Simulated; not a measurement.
System: Au.

Input

```
crystal:
  lattice:
    - [-1.6461460541, 1.6461460541, 1.6461460541]
    - [1.6461460541, -1.6461460541, 1.6461460541]
    - [1.6461460541, 1.6461460541, -1.6461460541]
  atoms:
    - { symbol: Au, position: [0.0, 0.0, 0.0] }
hamiltonian:
  xc: lda
  pseudopotentials: { kind: paw }
kpoints:
  mp_grid: { grid: [11, 11, 11] }
scf:
  occupations: { method: fermi_dirac, width: 0.05 }
output:
  forces: true
  stress: true
  eigenvalues: true
  write_density: true
  write_potential: true
  elf: true
  volumetric_format: npy
```

Run with:

```sh
dft run input.yaml --threads 2 --pin off --max-ram 5632MiB --backend cpu --events-out ev --progress --plain --runs-dir out
```

Below, planes, directions and counts refer to the conventional cell (a = 3.29 Å, b = 3.29 Å, c = 3.29 Å, α = 90.00°, β = 90.00°, γ = 90.00°).

Space group Im-3m; a cell that goes back to a database of computed crystals (as listed there, or changed since), not necessarily the ambient phase; computed pressure about −11 GPa in this cell.

The calculation used Kohn-Sham DFT of a periodic cell, LDA, built-in PAW.

Q: What can the converged valence pseudo-density and electron localisation function tell about the bonding?

A: Au–Au (2.85 Å): the density is about 0.3 e/Å³ at the midpoint; the ELF is about 0.20 at the midpoint (no shared electron pair shows on this line).

Q: Does the calculation make it a metal, or give it a gap?

A: It is gapless in this calculation (a metal or semimetal).

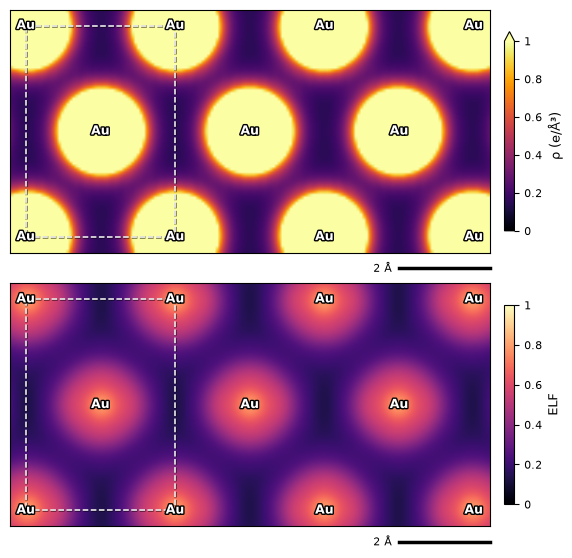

Computed valence pseudo-density and electron localisation function on the (101) plane of the conventional cell, in this order. 

In a PAW calculation such maps are meaningful between the atoms, not at the nuclei.

Cost: a run of the LDA single point behind this took 0.71 s of wall time on 2 threads of Arm Neoverse V1, with a peak memory of 0.26 GiB. The host was shared, so the time is rough. The program was a development build.
